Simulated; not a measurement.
# Li (Im-3m): notebook

One crystal, Li, is run at these levels: PBEsol, RPBE, revPBE, BLYP, r2SCAN; tasks: projected density of states.

Everything below comes from runs of the program. Logs are shortened: lines on timing, memory, paths and dates and some standing lists are left out, and cuts for length are marked.

## Step 1: The structure

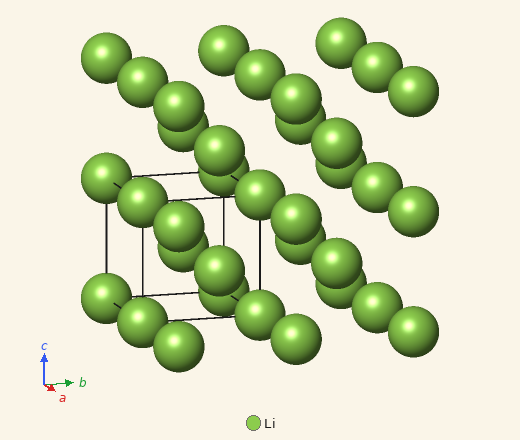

The structure, seen slightly off an axis (lithium green).

## Step 2: Projected density of states, PBEsol

Contents of input.yaml:

```yaml
crystal:
  lattice:
    - [-1.75465, 1.75465, 1.75465]
    - [1.75465, -1.75465, 1.75465]
    - [1.75465, 1.75465, -1.75465]
  atoms:
    - { symbol: Li, position: [0.0, 0.0, 0.0] }
hamiltonian:
  xc: pbesol
  pseudopotentials: { kind: paw }
kpoints:
  mp_grid: { grid: [6, 6, 6] }
scf:
  occupations: { method: fermi_dirac, width: 0.05 }
  n_extra_bands: 6
output:
  forces: true
  stress: true
  eigenvalues: true
  dos: { projected: true, de: 0.05, nscf_kmesh: { grid: [9, 9, 9] } }
```

Potentials or basis: built-in PAW.

On the command line:

```bash
$ dft run input.yaml --threads 2 --pin off --max-ram 5632MiB --backend cpu --events-out ev --progress --plain --runs-dir out
```

Log:

```text
Warning: RAYON_NUM_THREADS=2 ignored (pool sized by the plan → 2); use --threads N
scf.n_extra_bands = 6 over 2 filled bands (N_el = 3.0): the run solves 8 bands
Engine: dft, aarch64-unknown-linux-gnu
Pseudopotentials: kind: paw
Pseudopotential: Li, paw, valence charge 3, recommended cutoff 420 eV (normal), Li.paw
Functional definition: PBEsol
  exchange = pbesol_x
  correlation = pbesol_c
Crystal: 1 atoms, lattice volume = 21.609 Å³
Basis set: ecut = 420 eV, 429 PW (Γ), exchange–correlation on 48×48×48 points (8 copies of the dense FFT grid, shifted against one another)
Bands: 8, of which v1, the nominal top of the filled ones, is band 2 counted from 1 (1 counted from 0)
Symmetry: 48 space group operations
Space group: Im-3m (ITA 229), of the structure as read, at distance tolerance 2.8e-5 Å
k-points: 16 of 216
Non-local potential: Li, projectors of the file, l = 0: 3, l = 1: 2, l = 2: 1
PAW form: soft (Blöchl's): semilocal exchange-correlation on the pseudo side does not see the compensation charge
PAW one-centre angular grid: Li, 110 points (default); XC on 64 Gauss nodes
Initial density: superposition of atomic densities (neutral atoms: chi_scale 0, normalization atom), corrected by the library's trained network
Initial wavefunctions: pseudopotential atomic-orbital guess
Functional: x = pbesol(κ = 0.804, μ = 0.12345679012345678), c = pbesol(β = 0.046)
SCF iter   1: F=—  HF=-202.965882 eV  |F-HF|=—  |Δ(HF+E_count)|=         —  Δρ=1.46e-3  dr2=1.32e-4  ethr=1.77e-3  ⟨swp⟩=4.4  Hψ=856  notcnv=0  defer=3
preconditioner: auto → none  [insulator: Δε(μ)=0.428 eV  Ē_g=13.312 eV  σ=0.050 eV  W_gap=0.56  n_scr=0 (ndim 8)  ℏωp=8.0 eV  f_vac=0.000  D(μ)=2.20/eV (n_scr^D=18)  ε∞_Penn≈1.4]
SCF iter   2: F=—  HF=-202.965375 eV  |F-HF|=—  |Δ(HF+E_count)|=   5.07e-4  Δρ=5.65e-4  dr2=1.88e-5  ethr=4.40e-6  ⟨swp⟩=2.0  Hψ=288  notcnv=0  defer=9
SCF iter   3: F=—  HF=-202.965286 eV  |F-HF|=—  |Δ(HF+E_count)|=   8.96e-5  Δρ=1.86e-5  dr2=5.61e-8  ethr=6.28e-7  ⟨swp⟩=2.0  Hψ=128  notcnv=0  defer=9
iter 4 did not close the SCF: its close was put off for the readings that it lacked (scf_convergence_deferred on its scf_iter line)
SCF iter   4: F=-202.965286 eV  HF=-202.965286 eV  |F-HF|=3.16e-10  |Δ(HF+E_count)|=   4.22e-7  Δρ=1.69e-6  dr2=3.94e-10  ethr=1.87e-9  ⟨swp⟩=2.0  Hψ=128  notcnv=0  defer=9
iter 5 did not close the SCF: its close was put off for the readings that it lacked (scf_convergence_deferred on its scf_iter line)
SCF iter   5: F=-202.965286 eV  HF=-202.965286 eV  |F-HF|=1.14e-13  |Δ(HF+E_count)|=  2.99e-10  Δρ=2.68e-8  dr2=7.85e-14  ethr=1.31e-11  ⟨swp⟩=2.1  Hψ=127  notcnv=0  defer=9
SCF iter   6: F=-202.965286 eV  HF=-202.965286 eV  |F-HF|=2.84e-14  |Δ(HF+E_count)|=  1.71e-13  Δρ=8.10e-10  dr2=8.24e-17  ethr=1.00e-12  ⟨swp⟩=3.6  Hψ=504  notcnv=0
SCF 1 converged in 6 iterations: F = -202.965286 eV  dr2 = 8.24e-17
NSCF: frozen V_eff on 35 k-points
SCF converged after 6 iterations
Free energy (F): -202.965286 eV
Harris-Foulkes:  -202.965286 eV  (|F-HF|=2.84e-14)
Internal energy: -202.949931 eV  (E = F + TS)
E sigma→0 (E₀):  -202.957608 eV
Entropy (-TS):   -0.015355 eV (-15.355 meV/atom)
Fermi energy:    0.841068 eV
--- Per-component energies (eV) ---
  E_band       = -90.908132
  E_kinetic    = 21.001676
  E_local      = -133.911711  (includes V_loc(G=0)·N_el)
  E_nonlocal   = -33.225650
  E_hartree    = 39.755949
  E_xc         = -9.787769
  E_vxc        = -12.668580  (∫ρ·V_xc dr)
  E_paw        = -19.584839  (= ΣΔE_a)
  E_vpaw       = -11.615774  (= ΣTr[D̂ρ^β])
  E_aug_tail   = 0.000010  (compensation charges beyond the density's cutoff)
  E_ewald      = -67.197595
  E_smearing   = -0.015355  (= −TS)
  E_closure    = -0.000000  (closes the sum)
  Σ components = -202.965286   (vs F -202.965286, Δ=0.00e0)
--- Forces (eV/Å), atoms counted from 1 ---
  atom   1  Li     0.00000000     0.00000000    -0.00000000
  max |Σ_I F_I| component: 1.28e-32 eV/Å
--- Stress (GPa, compression-positive) ---
       -0.672311      -0.000000       0.000000
       -0.000000      -0.672311       0.000000
       -0.000000      -0.000000      -0.672311
  P = ⅓ Tr σ = -0.6723 GPa (-6.723 kbar)
--- Band table (eV; the first three rows and the last of 16) ---
  k-point 0: bands = ["-45.2263", "-2.6559", "14.8472", "14.8472", "14.8472", "19.3815", "19.3815", "19.3815"]
  k-point 1: bands = ["-45.2224", "-2.1418", "11.7112", "13.1536", "14.0455", "16.5873", "17.0211", "19.2588"]
  k-point 2: bands = ["-45.2145", "-0.6184", "6.7918", "11.3920", "12.7275", "14.5775", "16.9197", "20.6181"]
  k-point 15: bands = ["-45.1997", "6.1320", "6.1320", "6.1320", "8.3112", "8.3112", "13.6406", "28.4366"]
```

dos.tsv:

```text
# E-E_F[eV]	g_bin_mean(E)[states/eV]	N(E)
# format = dft-dos/2
# fermi_ev = 0.804070
# fermi_mp_grid = 9 9 9
# fermi_mp_shift = 0 0 0
# nscf_kmesh_grid = 9 9 9
# nscf_kmesh_shift = 0 0 0
# tetrahedron_fermi_ev = 0.864567
# g_bin_mean(E): the states in a bin one row spacing wide, centred on E, divided by that spacing. States that the method places at a single energy (under output.dos.method: tetrahedron, those of a tetrahedron whose four corners have one energy) are counted whole in the row whose bin holds that energy (on the edge of two bins, in the lower row). The sum of g_bin_mean over a run of rows, times the row spacing, is the number of states from half a spacing under the first of them to half a spacing over the last (a plain sum, not the trapezoid rule).
-46.530389	0.000000e0	0.000000e0
-46.480389	0.000000e0	0.000000e0
-46.430389	0.000000e0	0.000000e0
-46.380389	0.000000e0	0.000000e0
-46.330389	0.000000e0	0.000000e0
-46.280389	0.000000e0	0.000000e0
[... 1458 lines left out ...]
26.669611	0.000000e0	1.600000e1
26.719611	0.000000e0	1.600000e1
```

Run time: 0.61 s. Hardware: 2 threads of Arm Neoverse N1, shared host; peak memory 0.23 GiB.

What came out:

```yaml
Free_energy: -202.9653 eV
Pressure: -0.7 GPa
Band_gap_on_the_k_mesh: none (metal or under the smearing width)
Density_of_states_at_the_Fermi_level: 0.52 states/eV per cell
```

Levels at points of the mesh, in eV from the Fermi level:
| k point | band 1 | band 2 | band 3 | band 4 |
| --- | --- | --- | --- | --- |
| (0.00, 0.00, 0.00) | -46.07 | -3.50 | 14.01 | 14.01 |
| (0.00, 0.00, -0.50) | -46.05 | 0.24 | 3.03 | 9.93 |
| (-0.50, -0.50, -0.50) | -46.04 | 5.29 | 5.29 | 5.29 |

States per cell in windows of 1 eV (zero at the Fermi level; states under -8 eV left out):
```
from (eV)  total  Li 2s
     -8.0   0.00   0.00
     -7.0   0.00   0.00
     -6.0   0.00   0.00
     -5.0   0.00   0.00
     -4.0   0.04   0.04
     -3.0   0.21   0.20
     -2.0   0.31   0.29
     -1.0   0.42   0.33
      0.0   0.56   0.26
      1.0   0.33   0.09
      2.0   0.10   0.02
      3.0   0.63   0.21
      4.0   0.50   0.08
      5.0   0.47   0.07
      6.0   0.66   0.12
      7.0   0.56   0.04
```

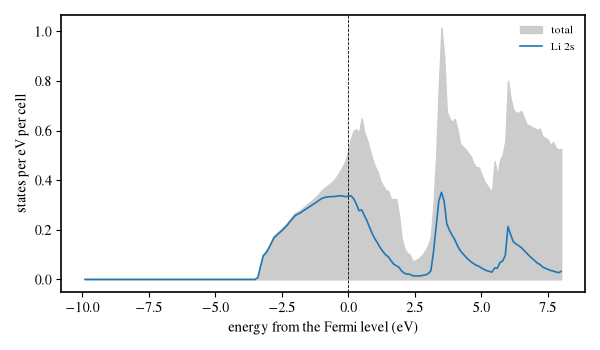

Density of states, up to where the computed bands end.

Caveat: the k mesh is coarse (spacing up to 0.42 Å⁻¹), so the values aren't converged; the density of states is complete only up to the lowest level of the last band computed.

## Step 3: Projected density of states, RPBE

input.yaml: that of step 2 with these lines changed.

```diff
@@ -8,3 +8,3 @@
 hamiltonian:
-  xc: pbesol
+  xc: rpbe
   pseudopotentials: { kind: paw }
```

Potentials or basis: built-in PAW.

On the command line:

```bash
$ dft run input.yaml --threads 2 --pin off --max-ram 5632MiB --backend cpu --events-out ev --progress --plain --runs-dir out
```

Log:

```text
Warning: RAYON_NUM_THREADS=2 ignored (pool sized by the plan → 2); use --threads N
scf.n_extra_bands = 6 over 2 filled bands (N_el = 3.0): the run solves 8 bands
[... 3 set-up lines as earlier in the session ...]
Functional definition: RPBE
  parameter kappa = 0.804
  parameter beta = 0.06672455060314922
  exchange = rpbe_x(kappa = kappa, mu = beta*pi^2/3)
  correlation = pbe_c(beta = beta)
Crystal: 1 atoms, lattice volume = 21.609 Å³
Basis set: ecut = 420 eV, 429 PW (Γ), exchange–correlation on 48×48×48 points (8 copies of the dense FFT grid, shifted against one another)
Bands: 8, of which v1, the nominal top of the filled ones, is band 2 counted from 1 (1 counted from 0)
[... 2 set-up lines as earlier in the session ...]
k-points: 16 of 216
[... 5 set-up lines as earlier in the session ...]
Functional: x = rpbe, c = pbe(β = 0.06672455060314922)
SCF iter   1: F=—  HF=-205.410057 eV  |F-HF|=—  |Δ(HF+E_count)|=         —  Δρ=1.10e-3  dr2=7.99e-5  ethr=1.77e-3  ⟨swp⟩=4.5  Hψ=865  notcnv=0  defer=5
preconditioner: auto → none  [insulator: Δε(μ)=0.434 eV  Ē_g=13.341 eV  σ=0.050 eV  W_gap=0.56  n_scr=0 (ndim 8)  ℏωp=8.0 eV  f_vac=0.000  D(μ)=2.19/eV (n_scr^D=18)  ε∞_Penn≈1.4]
SCF iter   2: F=—  HF=-205.409792 eV  |F-HF|=—  |Δ(HF+E_count)|=   2.65e-4  Δρ=4.53e-4  dr2=1.45e-5  ethr=2.66e-6  ⟨swp⟩=2.0  Hψ=272  notcnv=0  defer=9
SCF iter   3: F=—  HF=-205.409749 eV  |F-HF|=—  |Δ(HF+E_count)|=   4.30e-5  Δρ=2.25e-5  dr2=1.09e-7  ethr=4.85e-7  ⟨swp⟩=2.2  Hψ=127  notcnv=0  defer=9
iter 4 did not close the SCF: its close was put off for the readings that it lacked (scf_convergence_deferred on its scf_iter line)
SCF iter   4: F=-205.409749 eV  HF=-205.409749 eV  |F-HF|=5.82e-9  |Δ(HF+E_count)|=   1.12e-8  Δρ=5.72e-6  dr2=2.64e-9  ethr=3.62e-9  ⟨swp⟩=2.2  Hψ=127  notcnv=0  defer=9
iter 5 did not close the SCF: its close was put off for the readings that it lacked (scf_convergence_deferred on its scf_iter line)
SCF iter   5: F=-205.409749 eV  HF=-205.409749 eV  |F-HF|=1.59e-11  |Δ(HF+E_count)|=   4.63e-9  Δρ=5.99e-7  dr2=3.53e-11  ethr=8.79e-11  ⟨swp⟩=2.5  Hψ=127  notcnv=0  defer=9
SCF iter   6: F=-205.409749 eV  HF=-205.409749 eV  |F-HF|=8.53e-14  |Δ(HF+E_count)|=  8.38e-12  Δρ=3.42e-8  dr2=1.14e-13  ethr=1.18e-12  ⟨swp⟩=3.4  Hψ=534  notcnv=0
SCF 1 converged in 6 iterations: F = -205.409749 eV  dr2 = 1.14e-13
NSCF: frozen V_eff on 35 k-points
SCF converged after 6 iterations
Free energy (F): -205.409749 eV
Harris-Foulkes:  -205.409749 eV  (|F-HF|=8.53e-14)
Internal energy: -205.394409 eV  (E = F + TS)
E sigma→0 (E₀):  -205.402079 eV
Entropy (-TS):   -0.015340 eV (-15.340 meV/atom)
Fermi energy:    0.905519 eV
--- Per-component energies (eV) ---
  E_band       = -92.233133
  E_kinetic    = 21.044369
  E_local      = -134.177316  (includes V_loc(G=0)·N_el)
  E_nonlocal   = -33.308791
  E_hartree    = 39.916264
  E_xc         = -10.078113
  E_vxc        = -12.868572  (∫ρ·V_xc dr)
  E_paw        = -21.593236  (= ΣΔE_a)
  E_vpaw       = -12.755358  (= ΣTr[D̂ρ^β])
  E_aug_tail   = 0.000010  (compensation charges beyond the density's cutoff)
  E_ewald      = -67.197595
  E_smearing   = -0.015340  (= −TS)
  E_closure    = 0.000000  (closes the sum)
  Σ components = -205.409749   (vs F -205.409749, Δ=0.00e0)
--- Forces (eV/Å), atoms counted from 1 ---
  atom   1  Li     0.00000000     0.00000000     0.00000000
  max |Σ_I F_I| component: 1.41e-32 eV/Å
--- Stress (GPa, compression-positive) ---
       -0.188547       0.000000      -0.000000
       -0.000000      -0.188547       0.000000
       -0.000000       0.000000      -0.188547
  P = ⅓ Tr σ = -0.1885 GPa (-1.885 kbar)
--- Band table (eV; the first three rows and the last of 16) ---
  k-point 0: bands = ["-45.9147", "-2.6177", "14.9995", "14.9995", "14.9995", "19.4845", "19.4845", "19.4845"]
  k-point 1: bands = ["-45.9111", "-2.0996", "11.8140", "13.2934", "14.1776", "16.6539", "17.0934", "19.3091"]
  k-point 2: bands = ["-45.9038", "-0.5645", "6.8633", "11.5270", "12.8382", "14.6403", "16.9925", "20.6814"]
  k-point 15: bands = ["-45.8901", "6.2367", "6.2367", "6.2367", "8.3448", "8.3448", "13.7205", "28.4626"]
```

dos.tsv:

```text
# E-E_F[eV]	g_bin_mean(E)[states/eV]	N(E)
# format = dft-dos/2
# fermi_ev = 0.867324
# fermi_mp_grid = 9 9 9
# fermi_mp_shift = 0 0 0
# nscf_kmesh_grid = 9 9 9
# nscf_kmesh_shift = 0 0 0
# tetrahedron_fermi_ev = 0.929259
# g_bin_mean(E): the states in a bin one row spacing wide, centred on E, divided by that spacing. States that the method places at a single energy (under output.dos.method: tetrahedron, those of a tetrahedron whose four corners have one energy) are counted whole in the row whose bin holds that energy (on the edge of two bins, in the lower row). The sum of g_bin_mean over a run of rows, times the row spacing, is the number of states from half a spacing under the first of them to half a spacing over the last (a plain sum, not the trapezoid rule).
-47.282017	0.000000e0	0.000000e0
-47.232017	0.000000e0	0.000000e0
-47.182017	0.000000e0	0.000000e0
-47.132017	0.000000e0	0.000000e0
-47.082017	0.000000e0	0.000000e0
-47.032017	0.000000e0	0.000000e0
[... 1472 lines left out ...]
26.617983	0.000000e0	1.600000e1
26.667983	0.000000e0	1.600000e1
```

Run time: 0.61 s. Hardware: 2 threads of Arm Neoverse N1, shared host; peak memory 0.23 GiB.

What came out:

```
Free energy                          : -205.4097 eV
Pressure                             : -0.2 GPa
Band gap on the k mesh               : none (metal or under the smearing width)
Density of states at the Fermi level : 0.52 states/eV per cell
```

Levels at points of the mesh, in eV from the Fermi level:
| k point | band 1 | band 2 | band 3 | band 4 | band 5 | band 6 |
| --- | --- | --- | --- | --- | --- | --- |
| (0.00, 0.00, 0.00) | -46.82 | -3.52 | 14.09 | 14.09 | 14.09 | 18.58 |
| (0.00, 0.00, -0.50) | -46.81 | 0.25 | 3.02 | 10.00 | 11.39 | 13.06 |
| (-0.50, -0.50, -0.50) | -46.80 | 5.33 | 5.33 | 5.33 | 7.44 | 7.44 |

States per cell in windows of 0.5 eV (zero at the Fermi level; states under -8 eV left out):
```csv
from (eV),total,Li 2s
-8.0,0.00,0.00
-7.5,0.00,0.00
-7.0,0.00,0.00
-6.5,0.00,0.00
-6.0,0.00,0.00
-5.5,0.00,0.00
-5.0,0.00,0.00
-4.5,0.00,0.00
-4.0,0.00,0.00
-3.5,0.04,0.04
-3.0,0.09,0.09
-2.5,0.12,0.12
-2.0,0.14,0.14
-1.5,0.17,0.15
-1.0,0.19,0.17
-0.5,0.23,0.17
0.0,0.30,0.15
0.5,0.26,0.11
1.0,0.19,0.06
1.5,0.14,0.03
2.0,0.05,0.01
2.5,0.05,0.01
3.0,0.27,0.10
3.5,0.35,0.11
4.0,0.27,0.05
4.5,0.23,0.03
5.0,0.20,0.02
5.5,0.26,0.04
6.0,0.35,0.08
6.5,0.31,0.05
7.0,0.29,0.03
7.5,0.27,0.02
```

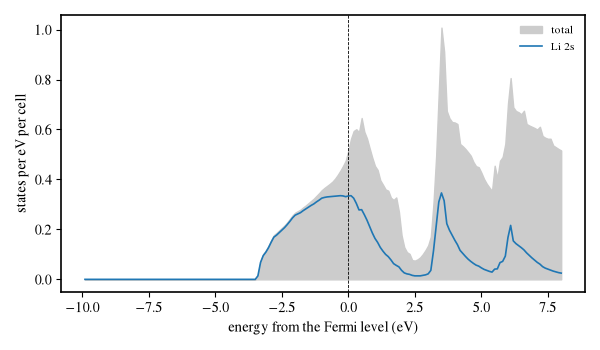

Density of states, up to where the computed bands end.

Caveat: the k mesh is coarse (spacing up to 0.42 Å⁻¹), so the values aren't converged; the potentials were made for another functional, which shifts forces and pressure; the density of states is complete only up to the lowest level of the last band computed.

## Step 4: Projected density of states, revPBE

input.yaml: that of step 3 with these lines changed.

```diff
@@ -8,3 +8,3 @@
 hamiltonian:
-  xc: rpbe
+  xc: revpbe
   pseudopotentials: { kind: paw }
@@ -20 +20,5 @@
   dos: { projected: true, de: 0.05, nscf_kmesh: { grid: [9, 9, 9] } }
+  write_density: true
+  write_potential: true
+  elf: true
+  volumetric_format: npy
```

On the command line:

```bash
$ dft run input.yaml --threads 2 --pin off --max-ram 5632MiB --backend cpu --events-out ev --progress --plain --runs-dir out
```

Wall time 0.62 s (2 threads of Arm Neoverse N1, shared host); peak memory 0.24 GiB.

It converged, with:

```
Free energy                          : -205.2293 eV
Pressure                             : -0.1 GPa
Band gap on the k mesh               : none (metal or under the smearing width)
Density of states at the Fermi level : 0.52 states/eV per cell
```

Levels at points of the mesh, in eV from the Fermi level:
```tsv
k point	band 1	band 2	band 3	band 4
(0.00, 0.00, 0.00)	-46.78	-3.53	14.13	14.13
(0.00, 0.00, -0.50)	-46.77	0.25	3.02	10.02
(-0.50, -0.50, -0.50)	-46.76	5.34	5.34	5.34
```

States per cell in windows of 1 eV (zero at the Fermi level; states under -8 eV left out):
```tsv
from (eV)	total	Li 2s
-8.0	0.00	0.00
-7.0	0.00	0.00
-6.0	0.00	0.00
-5.0	0.00	0.00
-4.0	0.03	0.03
-3.0	0.20	0.19
-2.0	0.30	0.28
-1.0	0.40	0.33
0.0	0.57	0.28
1.0	0.37	0.10
2.0	0.11	0.02
3.0	0.57	0.19
4.0	0.52	0.10
5.0	0.43	0.05
6.0	0.67	0.14
7.0	0.57	0.05
```

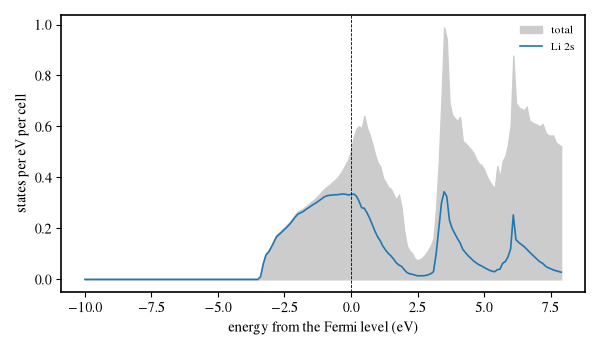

Density of states, up to where the computed bands end.

The maps below are laid out on the conventional cell.

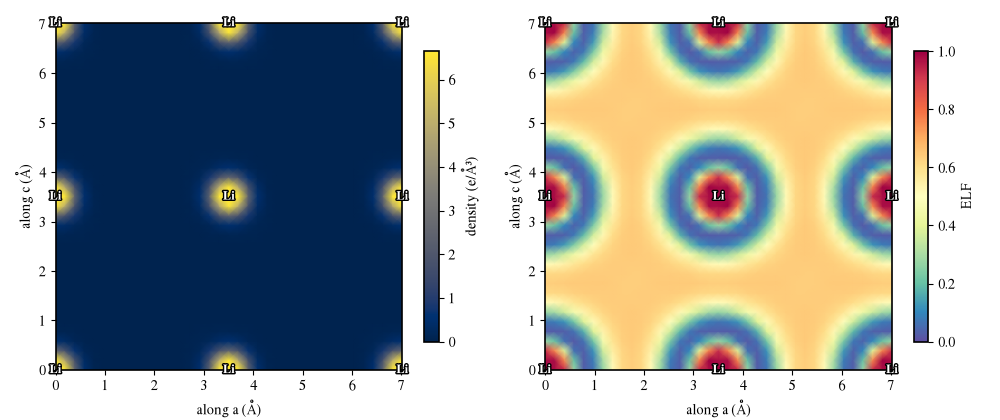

Density (left) and ELF (right) in the ac plane at y = 0.000 (fractional), which holds Li. Only atoms in the plane are labelled; the density scale stops at 6.65 e/Å³. Both are smooth pseudo-fields of the valence electrons: close to the nuclei they are not physical.

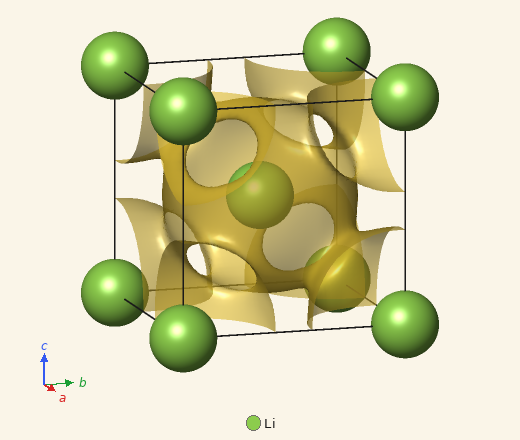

Surface of ELF = 0.58, just under the lower of the main maxima, in one cell; it is cut at the cell's faces.

ELF peaks at 0.64 between the atoms, 1.9 Å from Li.

Caveat: the k mesh is coarse (spacing up to 0.42 Å⁻¹), so the values aren't converged; the potentials were made for another functional, which shifts forces and pressure; the density of states is complete only up to the lowest level of the last band computed.

[end of part 1 of 2]
